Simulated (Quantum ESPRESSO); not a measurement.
# Single-point calculation, with input and output: PbS (part 2 of 2)

PbS (Cmcm, 4 atoms in the cell); Kohn-Sham DFT of a periodic cell, PBEsol, GBRV 1.5 PBEsol, no spin polarisation (Quantum ESPRESSO 7.5); cutoff 612.26 eV, 7×7×6 k-mesh, fermi-dirac of 0.05 eV. The structure derives from a Materials Project entry. The volume is scaled by 0.94.

Geometry of the input (Å; fractional positions):
```
2.0375  -5.8690  0.0000
2.0375  5.8690  0.0000
0.0000  0.0000  4.1920
Pb 0.1306  0.8694  0.2500
Pb 0.8694  0.1306  0.7500
S  0.3548  0.6452  0.2500
S  0.6452  0.3548  0.7500
```

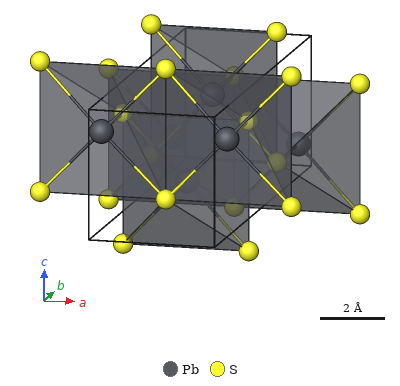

**Figure 1.** The structure as given in the input (polyhedral view of the cell 2 times as large as that of the calculation, set on its symmetry axes, seen slightly off an axis; polyhedra are completed across the faces of the cell).

Output, continued:
```
    -7.9552  -7.9397  -7.8378  -7.8030  -7.7779  -7.7754  -7.7507  -7.7459
    -7.7302  -7.7092  -3.3771  -3.0453   0.7237   1.2841   3.9962   4.7185
     5.3661   5.7751   6.6103   7.0333  11.3752  12.5165  12.6595  13.3001
    14.1917  14.5221  15.5814  16.3549

          k = 0.6534 0.2268-0.7410 (  3434 PWs)   bands (ev):

    -7.9726  -7.9726  -7.8258  -7.8258  -7.7694  -7.7694  -7.7375  -7.7375
    -7.7198  -7.7198  -3.0700  -3.0700   1.2499   1.2499   3.8208   3.8208
     5.0646   5.0646   6.7778   6.7778  11.9004  11.9004  13.7239  13.7239
    14.8024  14.8024  16.0658  16.0658

          k = 0.4356 0.0000 0.0000 (  3440 PWs)   bands (ev):

    -7.9362  -7.8306  -7.8290  -7.8020  -7.7951  -7.7860  -7.7835  -7.7602
    -7.7545  -7.6900  -4.5024  -2.9610   0.8292   1.2026   4.3672   5.8720
     6.5432   7.1829   7.7291   7.9461  10.2492  11.9231  12.1540  12.1930
    13.1600  14.4805  15.6528  16.0402

          k = 0.4356 0.0000 0.2470 (  3469 PWs)   bands (ev):

    -7.9351  -7.8527  -7.8304  -7.8069  -7.8058  -7.7734  -7.7693  -7.7589
    -7.7497  -7.6995  -4.3260  -2.9318   0.8672   1.2376   4.5360   4.7285
     6.2437   7.1900   7.7348   7.9731  10.5438  10.8408  12.0468  13.5000
    13.9720  14.2797  15.3238  16.4950

          k = 0.4356 0.0000 0.4940 (  3455 PWs)   bands (ev):

    -7.9421  -7.9045  -7.8253  -7.8045  -7.7997  -7.7752  -7.7570  -7.7512
    -7.7360  -7.7125  -3.8606  -2.9709   0.8972   1.2031   4.1704   4.9263
     5.5703   6.4472   6.7154   7.2327  11.3353  12.2613  12.4563  13.4747
    14.0259  14.1770  15.6841  16.9360

          k = 0.4356 0.0000-0.7410 (  3446 PWs)   bands (ev):

    -7.9393  -7.9393  -7.8110  -7.8110  -7.7910  -7.7910  -7.7460  -7.7460
    -7.7227  -7.7227  -3.3076  -3.3076   0.9991   0.9991   4.6311   4.6311
     5.8988   5.8988   6.2403   6.2403  12.4357  12.4357  13.2864  13.2864
    13.8238  13.8238  16.2389  16.2389

          k = 0.6534 0.0756 0.0000 (  3465 PWs)   bands (ev):

    -7.8914  -7.8464  -7.8364  -7.8148  -7.7910  -7.7821  -7.7816  -7.7618
    -7.7390  -7.6984  -3.9391  -3.2515   0.2240   0.7245   5.1319   6.5948
     7.0237   7.2705   7.7137   8.3283   9.6988  10.6012  10.8768  11.5382
    11.8755  14.4221  16.3308  16.7203

          k = 0.6534 0.0756 0.2470 (  3454 PWs)   bands (ev):

    -7.9104  -7.8812  -7.8353  -7.8098  -7.7983  -7.7778  -7.7630  -7.7520
    -7.7397  -7.7046  -3.7834  -3.1645   0.3984   0.8832   5.1269   5.2616
     6.2764   7.0177   7.2660   7.6735  10.4994  10.5859  11.8948  12.7873
    13.2033  14.3670  15.1245  16.4610

          k = 0.6534 0.0756 0.4940 (  3444 PWs)   bands (ev):

    -7.9555  -7.9418  -7.8306  -7.7971  -7.7911  -7.7829  -7.7455  -7.7419
    -7.7295  -7.7103  -3.4110  -3.0200   0.8545   1.2470   3.9369   4.6265
     5.5630   5.8282   6.2296   7.0200  11.4082  12.3706  13.2776  13.6657
    14.3157  14.4542  15.0368  15.9321

          k = 0.6534 0.0756-0.7410 (  3452 PWs)   bands (ev):

    -7.9740  -7.9740  -7.8164  -7.8164  -7.7823  -7.7823  -7.7363  -7.7363
    -7.7167  -7.7167  -3.0766  -3.0766   1.3085   1.3085   3.7913   3.7913
     5.1336   5.1336   6.5298   6.5298  12.2163  12.2163  13.9282  13.9282
    14.7906  14.7906  15.5145  15.5145

          k = 0.8712 0.1512 0.0000 (  3460 PWs)   bands (ev):

    -7.8823  -7.8540  -7.8333  -7.8167  -7.7987  -7.7805  -7.7753  -7.7582
    -7.7338  -7.7067  -3.8010  -3.3884  -0.1723   1.0277   5.9996   6.4191
     6.7668   7.1144   7.7444   8.2408   9.9403  10.5028  10.7469  11.0428
    11.8727  14.2114  16.2424  17.1043

          k = 0.8712 0.1512 0.2470 (  3452 PWs)   bands (ev):

    -7.9066  -7.8830  -7.8346  -7.8077  -7.7924  -7.7815  -7.7670  -7.7528
    -7.7348  -7.7086  -3.6575  -3.2840   0.0250   1.1434   5.1854   6.0024
     6.2958   6.6719   6.9265   7.8380  10.2884  11.2074  11.4397  12.1957
    13.2724  13.9605  15.5383  16.4703

          k = 0.8712 0.1512 0.4940 (  3436 PWs)   bands (ev):

    -7.9537  -7.9403  -7.8356  -7.8013  -7.7858  -7.7738  -7.7469  -7.7449
    -7.7284  -7.7125  -3.3248  -3.0862   0.5678   1.3469   4.0111   4.6718
     5.2861   6.1439   6.7492   6.9982  10.8545  12.5201  12.9995  13.3320
    14.1930  14.6097  14.9953  15.7903

          k = 0.8712 0.1512-0.7410 (  3436 PWs)   bands (ev):

    -7.9721  -7.9721  -7.8243  -7.8243  -7.7720  -7.7720  -7.7363  -7.7363
    -7.7195  -7.7195  -3.0618  -3.0618   1.1869   1.1869   3.7449   3.7449
     5.2429   5.2429   6.8778   6.8778  11.6481  11.6481  13.8362  13.8362
    14.8065  14.8065  15.6165  15.6165

          k =-0.4356-0.3024 0.0000 (  3450 PWs)   bands (ev):

    -7.9281  -7.8349  -7.8188  -7.8091  -7.7987  -7.7886  -7.7723  -7.7666
    -7.7360  -7.7068  -4.3727  -3.1379   0.1674   1.6832   5.4670   6.0348
     6.3021   7.0076   7.4763   7.9537  10.8075  11.2014  11.3522  11.9838
    12.9330  14.0680  15.5420  16.4859

          k =-0.4356-0.3024 0.2470 (  3449 PWs)   bands (ev):

    -7.9307  -7.8528  -7.8281  -7.8038  -7.7956  -7.7794  -7.7722  -7.7581
    -7.7453  -7.7086  -4.2046  -3.0804   0.2484   1.6144   4.8010   5.6594
     5.9977   7.1016   7.5245   8.0450  10.7850  10.9100  11.3291  12.8094
    13.3743  13.9210  15.8945  16.6431

          k =-0.4356-0.3024 0.4940 (  3445 PWs)   bands (ev):

    -7.9402  -7.9012  -7.8344  -7.8090  -7.7805  -7.7634  -7.7568  -7.7557
    -7.7443  -7.7159  -3.7679  -3.0377   0.4332   1.2746   4.1965   5.4506
     5.8032   6.2762   7.0017   7.6446  10.8951  11.8985  12.1169  12.9002
    13.6466  14.3496  15.6419  16.5477

          k =-0.4356-0.3024-0.7410 (  3448 PWs)   bands (ev):

    -7.9363  -7.9363  -7.8268  -7.8268  -7.7672  -7.7672  -7.7478  -7.7478
    -7.7286  -7.7286  -3.2769  -3.2769   0.7638   0.7638   4.6140   4.6140
     5.9981   5.9981   6.9364   6.9364  11.5008  11.5008  13.0200  13.0200
    14.1110  14.1110  15.8272  15.8273

          k =-0.2178-0.2268 0.0000 (  3449 PWs)   bands (ev):

    -7.9704  -7.8398  -7.8153  -7.8023  -7.7956  -7.7930  -7.7757  -7.7673
    -7.7296  -7.6996  -4.8016  -3.0678   0.8753   2.4495   4.6824   5.4517
     5.8714   6.7522   7.0541   7.8936  11.6469  12.5441  12.7735  12.8759
    14.2124  14.2796  14.7240  15.6752

          k =-0.2178-0.2268 0.2470 (  3456 PWs)   bands (ev):

    -7.9556  -7.8401  -7.8211  -7.8077  -7.7958  -7.7851  -7.7752  -7.7634
    -7.7324  -7.7074  -4.6290  -3.0415   0.6624   2.0658   4.8144   5.0353
     6.1821   6.8308   7.7870   7.8479  11.1070  11.8886  12.2156  12.9952
    13.4776  13.9400  15.7979  16.3979

          k =-0.2178-0.2268 0.4940 (  3453 PWs)   bands (ev):

    -7.9252  -7.8639  -7.8260  -7.8129  -7.7952  -7.7770  -7.7590  -7.7493
    -7.7453  -7.7198  -4.1531  -3.1106   0.3122   1.2175   5.0683   5.4430
     6.2549   7.0064   7.6210   8.0417  10.7517  10.9310  12.3312  12.4126
    12.8838  13.6490  16.4913  16.8345

          k =-0.2178-0.2268-0.7410 (  3436 PWs)   bands (ev):

    -7.8954  -7.8954  -7.8247  -7.8247  -7.7794  -7.7794  -7.7517  -7.7517
    -7.7329  -7.7329  -3.5356  -3.5356   0.4782   0.4782   5.7120   5.7120
     6.3886   6.3886   7.6480   7.6480  10.8988  10.8988  12.1842  12.1842
    12.9835  12.9835  17.0065  17.0073

          k =-0.0000-0.1512 0.0000 (  3437 PWs)   bands (ev):

    -7.9893  -7.8459  -7.8218  -7.8184  -7.7904  -7.7826  -7.7690  -7.7645
    -7.7301  -7.6916  -4.9822  -2.9982   1.3220   2.8309   4.1568   5.2073
     5.6821   6.6477   6.6864   7.8989  12.5871  12.7962  13.4932  13.7269
    14.2882  14.8157  14.8702  15.1095

          k =-0.0000-0.1512 0.2470 (  3451 PWs)   bands (ev):

    -7.9675  -7.8442  -7.8285  -7.8041  -7.7972  -7.7834  -7.7801  -7.7539
    -7.7264  -7.7045  -4.8093  -2.9934   0.8892   2.2657   4.3027   5.7326
     5.9076   6.8266   7.1398   7.7583  12.1016  12.6895  12.7131  12.9597
    13.8445  13.9049  14.4844  16.0455

          k =-0.0000-0.1512 0.4940 (  3464 PWs)   bands (ev):

    -7.9202  -7.8558  -7.8161  -7.8125  -7.8080  -7.7845  -7.7654  -7.7411
    -7.7338  -7.7254  -4.3212  -3.1342   0.3136   1.2432   4.8321   6.2540
     6.5058   7.1910   7.5351   8.1377  10.6149  11.4680  11.4874  12.2587
    12.8821  13.4716  15.8493  17.0919

          k =-0.0000-0.1512-0.7410 (  3440 PWs)   bands (ev):

    -7.8795  -7.8795  -7.8217  -7.8217  -7.7867  -7.7867  -7.7557  -7.7557
    -7.7309  -7.7309  -3.6535  -3.6535   0.4456   0.4456   5.6366   5.6366
     7.1422   7.1422   8.2798   8.2798  10.2537  10.2537  11.2162  11.2162
    13.1311  13.1311  17.1036  17.1037

          k = 0.8712 0.0000 0.0000 (  3466 PWs)   bands (ev):

    -7.8793  -7.8565  -7.8365  -7.8098  -7.7999  -7.7776  -7.7723  -7.7699
    -7.7289  -7.7083  -3.7491  -3.4389  -0.2596   1.1113   5.7927   6.8372
     6.9044   7.0505   7.6181   8.2766   9.9503  10.3236  10.4148  11.0832
    11.9649  14.4584  16.2260  17.0709

          k = 0.8712 0.0000 0.2470 (  3453 PWs)   bands (ev):

    -7.9048  -7.8839  -7.8327  -7.8106  -7.7908  -7.7874  -7.7664  -7.7451
    -7.7316  -7.7149  -3.6108  -3.3284  -0.0580   1.2157   5.1293   6.0845
     6.3664   6.5294   7.1736   7.8833   9.8035  11.2300  11.6657  12.0581
    13.3704  14.1485  15.6781  15.7244

          k = 0.8712 0.0000 0.4940 (  3443 PWs)   bands (ev):

    -7.9525  -7.9419  -7.8295  -7.7978  -7.7963  -7.7765  -7.7471  -7.7382
    -7.7252  -7.7176  -3.2942  -3.1116   0.5018   1.3792   3.9896   4.6113
     5.3631   6.3318   6.7361   7.0007  10.5205  12.5689  13.3201  13.6228
    14.3611  14.5640  14.6795  14.9015

          k = 0.8712 0.0000-0.7410 (  3448 PWs)   bands (ev):

    -7.9724  -7.9724  -7.8187  -7.8187  -7.7799  -7.7799  -7.7353  -7.7353
    -7.7177  -7.7177  -3.0582  -3.0582   1.1620   1.1620   3.6867   3.6867
     5.4041   5.4041   6.8392   6.8392  11.5928  11.5928  14.0802  14.0802
    14.7281  14.7281  15.1539  15.1539

          k = 1.0890 0.0756 0.0000 (  3431 PWs)   bands (ev):

    -7.9234  -7.8354  -7.8219  -7.8060  -7.7956  -7.7873  -7.7719  -7.7677
    -7.7288  -7.7181  -4.2797  -3.2590  -0.0410   1.8310   5.9557   6.1581
     6.4408   6.8778   7.5660   7.8641   9.9865  10.9865  11.1331  12.0832
    13.1509  14.1858  15.3270  16.5325

          k = 1.0890 0.0756 0.2470 (  3447 PWs)   bands (ev):

    -7.9283  -7.8515  -7.8260  -7.8025  -7.7904  -7.7833  -7.7815  -7.7503
    -7.7361  -7.7209  -4.1182  -3.1837   0.0443   1.7211   4.7871   6.0284
     6.5010   6.9266   7.4799   8.0097   9.9654  10.8933  11.4405  12.5201
    13.7449  13.9885  15.4142  16.6612

          k = 1.0890 0.0756 0.4940 (  3447 PWs)   bands (ev):

    -7.9396  -7.9011  -7.8300  -7.8045  -7.7876  -7.7651  -7.7600  -7.7511
    -7.7347  -7.7240  -3.7040  -3.0878   0.2525   1.2689   4.1393   5.5060
     6.0199   6.8063   7.0096   7.7539   9.9930  11.8954  12.2696  12.7467
    14.1468  14.4167  14.8935  15.5745

          k = 1.0890 0.0756-0.7410 (  3420 PWs)   bands (ev):

    -7.9361  -7.9361  -7.8233  -7.8233  -7.7706  -7.7706  -7.7484  -7.7484
    -7.7266  -7.7266  -3.2592  -3.2592   0.6463   0.6463   4.5275   4.5275
     6.3565   6.3565   7.1339   7.1339  10.8602  10.8602  13.5306  13.5306
    14.1959  14.1959  14.7740  14.7740

          k =-0.2178-0.3781 0.0000 (  3452 PWs)   bands (ev):

    -7.9649  -7.8362  -7.8087  -7.8028  -7.7919  -7.7900  -7.7843  -7.7641
    -7.7197  -7.7192  -4.6850  -3.2680   0.6132   2.5628   5.5551   5.5988
     5.8786   6.5766   7.1504   7.8935  10.2904  12.4310  12.6794  12.8560
    13.9362  14.4948  14.6345  16.1637

          k =-0.2178-0.3781 0.2470 (  3450 PWs)   bands (ev):

    -7.9530  -7.8349  -7.8131  -7.8092  -7.7917  -7.7849  -7.7755  -7.7650
    -7.7327  -7.7171  -4.5191  -3.2114   0.4222   2.0955   4.9891   5.7951
     6.2604   6.7768   7.7980   7.9003  10.4315  11.0226  12.5149  12.7883
    13.4619  14.1665  15.8593  16.1847

          k =-0.2178-0.3781 0.4940 (  3434 PWs)   bands (ev):

    -7.9272  -7.8636  -7.8233  -7.8051  -7.7888  -7.7763  -7.7628  -7.7508
    -7.7446  -7.7245  -4.0670  -3.1872   0.0987   1.1093   5.1009   6.1851
     6.4319   7.1863   7.6219   8.0811  10.3754  10.7433  11.7197  12.0709
    13.2796  13.7399  15.7740  16.8347

          k =-0.2178-0.3781-0.7410 (  3436 PWs)   bands (ev):

    -7.8979  -7.8979  -7.8211  -7.8211  -7.7763  -7.7763  -7.7499  -7.7499
    -7.7356  -7.7356  -3.5064  -3.5064   0.2872   0.2872   5.8630   5.8630
     6.7484   6.7484   7.8424   7.8424  10.3750  10.3750  12.2179  12.2179
    12.8660  12.8660  15.9961  15.9961

          k =-0.0000-0.3024 0.0000 (  3454 PWs)   bands (ev):

    -7.9838  -7.8452  -7.8067  -7.8042  -7.8006  -7.7875  -7.7806  -7.7596
    -7.7176  -7.7104  -4.8742  -3.2088   1.0186   2.9180   5.1065   5.3399
     5.5370   6.5195   6.8117   7.9376  11.0546  12.6922  13.2594  13.7389
    14.1643  14.9426  15.1442  15.1671

          k =-0.0000-0.3024 0.2470 (  3452 PWs)   bands (ev):

    -7.9649  -7.8401  -7.8201  -7.7992  -7.7981  -7.7794  -7.7788  -7.7633
    -7.7201  -7.7185  -4.7069  -3.1703   0.6374   2.2488   5.1171   5.7684
     5.9289   6.9730   7.0980   7.8534  11.1129  11.7325  12.8631  13.0116
    14.0071  14.1333  14.8459  15.6794

          k =-0.0000-0.3024 0.4940 (  3441 PWs)   bands (ev):

    -7.9237  -7.8574  -7.8132  -7.8015  -7.8000  -7.7855  -7.7572  -7.7522
    -7.7395  -7.7248  -4.2392  -3.2094   0.0925   1.0994   5.5652   6.3892
     6.6394   7.2658   7.4739   8.2968  10.1444  11.4967  11.6100  12.0168
    12.4680  13.1616  15.9806  16.9956

          k =-0.0000-0.3024-0.7410 (  3456 PWs)   bands (ev):

    -7.8854  -7.8854  -7.8152  -7.8152  -7.7843  -7.7843  -7.7485  -7.7485
    -7.7373  -7.7373  -3.6229  -3.6229   0.2345   0.2345   6.2706   6.2706
     7.0925   7.0925   8.1214   8.1214  10.3872  10.3872  11.4160  11.4160
    12.3045  12.3045  17.1029  17.1031

          k = 1.3068-0.0000 0.0000 (  3468 PWs)   bands (ev):

    -7.9625  -7.8265  -7.8220  -7.8026  -7.7897  -7.7855  -7.7725  -7.7699
    -7.7315  -7.7161  -4.6216  -3.3688   0.5234   2.5992   5.6083   5.6843
     6.3809   6.4785   7.2525   7.8640   9.4606  12.3111  12.7865  12.9851
    13.7200  14.5770  14.6036  16.1177

          k = 1.3068-0.0000 0.2470 (  3445 PWs)   bands (ev):

    -7.9520  -7.8302  -7.8101  -7.8100  -7.7914  -7.7870  -7.7750  -7.7614
    -7.7374  -7.7196  -4.4596  -3.2984   0.3374   2.0995   4.9722   6.2666
     6.5128   6.6285   7.8524   7.9111   9.6693  10.9527  12.6832  12.6855
    13.4483  14.4361  15.5537  16.1258

          k = 1.3068-0.0000 0.4940 (  3432 PWs)   bands (ev):

    -7.9282  -7.8633  -7.8201  -7.8010  -7.7875  -7.7764  -7.7677  -7.7512
    -7.7402  -7.7283  -4.0215  -3.2296   0.0170   1.0603   5.0762   6.4680
     6.7362   7.2170   7.6933   8.0754   9.8828  10.5830  11.6813  12.0099
    13.6879  13.6996  15.2747  16.5536

          k = 1.3068-0.0000-0.7410 (  3426 PWs)   bands (ev):

    -7.8992  -7.8992  -7.8176  -7.8176  -7.7763  -7.7763  -7.7522  -7.7522
    -7.7339  -7.7339  -3.4929  -3.4929   0.2073   0.2073   5.8545   5.8545
     7.0491   7.0491   7.9566   7.9566   9.9663   9.9663  12.3379  12.3379
    12.8592  12.8592  15.5670  15.5670

          k =-0.0000-0.4537 0.0000 (  3466 PWs)   bands (ev):

    -7.9797  -7.8353  -7.8183  -7.7970  -7.7904  -7.7873  -7.7814  -7.7567
    -7.7340  -7.7103  -4.7655  -3.3986   0.8589   2.9341   5.4440   5.4804
     6.1493   6.3518   6.9191   7.9246   9.6996  12.8700  13.0123  13.5567
    14.0935  14.9150  15.3372  15.7309

          k =-0.0000-0.4537 0.2470 (  3454 PWs)   bands (ev):

    -7.9632  -7.8306  -7.8163  -7.7994  -7.7975  -7.7839  -7.7682  -7.7641
    -7.7390  -7.7143  -4.6044  -3.3339   0.4949   2.2101   5.6787   5.7565
     6.2313   7.0674   7.2028   7.9017   9.8568  11.3442  13.0647  13.1272
    14.1047  14.1937  15.0278  15.8163

          k =-0.0000-0.4537 0.4940 (  3446 PWs)   bands (ev):

    -7.9266  -7.8563  -7.8083  -7.7949  -7.7948  -7.7858  -7.7606  -7.7506
    -7.7449  -7.7261  -4.1591  -3.2870  -0.0504   0.9835   6.3122   6.3440
     6.7514   7.3081   7.6894   8.4377   9.7480  10.3652  11.7511  12.3077
    12.6351  13.0293  16.1505  16.6639

          k =-0.0000-0.4537-0.7410 (  3438 PWs)   bands (ev):

    -7.8894  -7.8894  -7.8091  -7.8091  -7.7837  -7.7837  -7.7433  -7.7433
    -7.7422  -7.7422  -3.5972  -3.5972   0.0788   0.0788   6.9363   6.9363
     7.0544   7.0544   7.9373   7.9373  10.2655  10.2655  11.5863  11.5863
    11.8745  11.8745  16.9869  16.9893

     the Fermi energy is     8.9733 ev

!    total energy              =    -375.94871996 Ry
     estimated scf accuracy    <          1.5E-10 Ry
     smearing contrib. (-TS)   =      -0.00000007 Ry
     internal energy E=F+TS    =    -375.94871988 Ry

     The total energy is F=E-TS. E is the sum of the following terms:
     one-electron contribution =     -72.64607330 Ry
     hartree contribution      =      63.10575841 Ry
     xc contribution           =    -142.87469795 Ry
     ewald contribution        =    -223.53370704 Ry

     convergence has been achieved in  11 iterations

     negative rho (up, down):  3.195E-02 0.000E+00

     Forces acting on atoms (cartesian axes, Ry/au):

     atom    1 type  1   force =     0.00000000    0.01370601    0.00000000
     atom    2 type  1   force =     0.00000000   -0.01370601    0.00000000
     atom    3 type  2   force =     0.00000000   -0.01002712    0.00000000
     atom    4 type  2   force =    -0.00000000    0.01002712    0.00000000

     Total force =     0.024017     Total SCF correction =     0.000056

     Computing stress (Cartesian axis) and pressure

     negative rho (up, down):  3.195E-02 0.000E+00
          total   stress  (Ry/bohr**3)                   (kbar)     P=       14.60
   0.00009578   0.00000000   0.00000000           14.09        0.00        0.00
  -0.00000000   0.00011986   0.00000000           -0.00       17.63        0.00
   0.00000000   0.00000000   0.00008201            0.00        0.00       12.06

=------------------------------------------------------------------------------=
   JOB DONE.
=------------------------------------------------------------------------------=
```

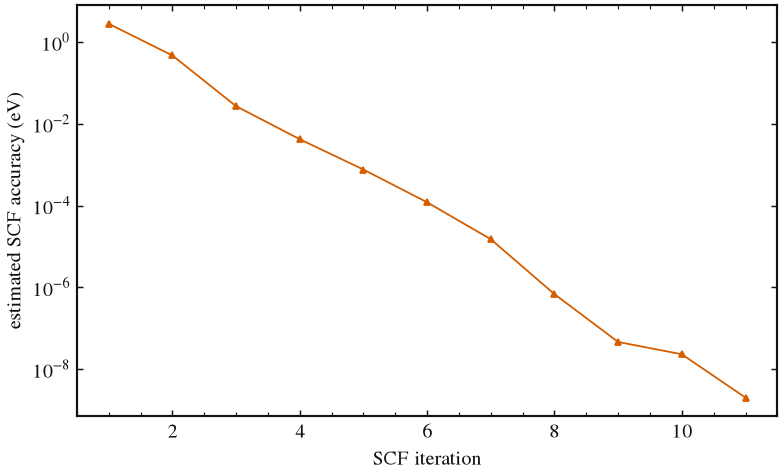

**Figure 2.** Convergence of the self-consistent field: estimated SCF accuracy against the iteration. The field takes 11 iterations in all.

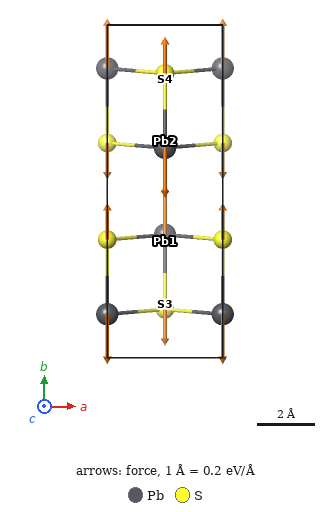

**Figure 3.** Forces on the atoms as orange arrows (ball-and-stick view of the cell 2 times as large as that of the calculation, set on its symmetry axes, along the c axis; atoms are numbered from 1 in the order of the input). The largest act on Pb1, Pb2 (0.35 eV/Å); S3, S4 (0.26 eV/Å). The geometry is not a stationary point of this energy.

The PBEsol single point behind this (4 atoms in its input) needed 4.1 min of wall time on one thread of Arm Neoverse V1. The command was `OMP_NUM_THREADS=1 pw.x -in pw.in > pw.out`. The host was shared with other jobs.
